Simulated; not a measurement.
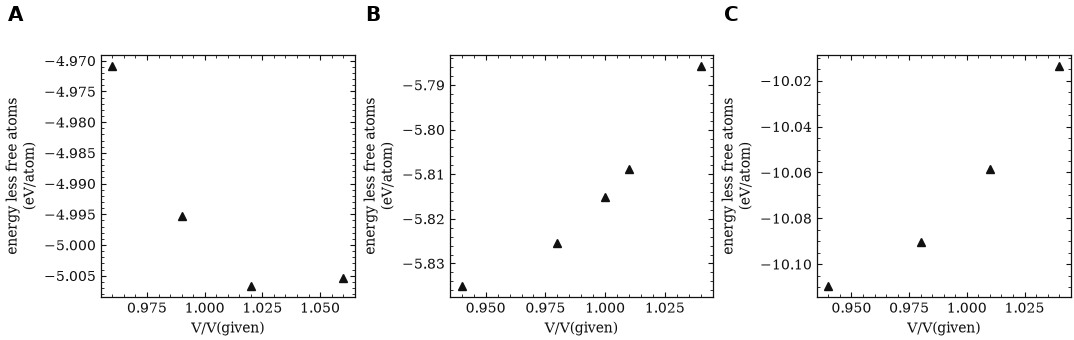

Each panel shows the energy less free atoms against V/V(given) for one of these solids: HfO₂, Fm-3m (No. 225), 11.2 Å³/atom; KLuS₂, R-3m (No. 166), 24.6 Å³/atom; SnS₂, P-3m1 (No. 164), 20.5 Å³/atom.

Calculation: periodic Kohn-Sham DFT of a crystal at fixed atoms, scaled to the stated factor times the given cell; pressure positive in compression, energy less spherical unpolarised free atoms. Level: LDA.

Q: Match the panels to the solids.

A: A is SnS₂ (energy less free atoms from −5.0067 eV/atom to −4.9709 eV/atom); B is KLuS₂ (energy less free atoms from −5.8351 eV/atom to −5.7858 eV/atom); C is HfO₂ (energy less free atoms from −10.1096 eV/atom to −10.0137 eV/atom).

For HfO₂, limits of the calculation: no spin-orbit coupling on heavy atoms; the volumes run don't bracket the minimum of the energy, so any equilibrium value is extrapolated.

For KLuS₂, limits of the calculation: no spin-orbit coupling on heavy atoms; the volumes run don't bracket the minimum of the energy, so any equilibrium value is extrapolated; the atomic fractions, and in a volume scan the shape, are frozen while scaling, which makes layered, chain and framework solids too stiff.

For SnS₂, limits of the calculation: the atomic fractions, and in a volume scan the shape, are frozen while scaling, which makes layered, chain and framework solids too stiff.

Timing: 13 timed runs behind this (inputs of 3 to 4 atoms) needed 9 to 40 s of wall time each (median 28 s), on one thread of Intel Xeon 6975P-C (Granite Rapids) or Intel Xeon Platinum 8488C (Sapphire Rapids). Launch command: `dft run input.yaml --threads 1 --pin off --max-ram 4096MiB --backend cpu --events-out ev --progress --plain --runs-dir out`. The hosts were shared, and the program was a development build.
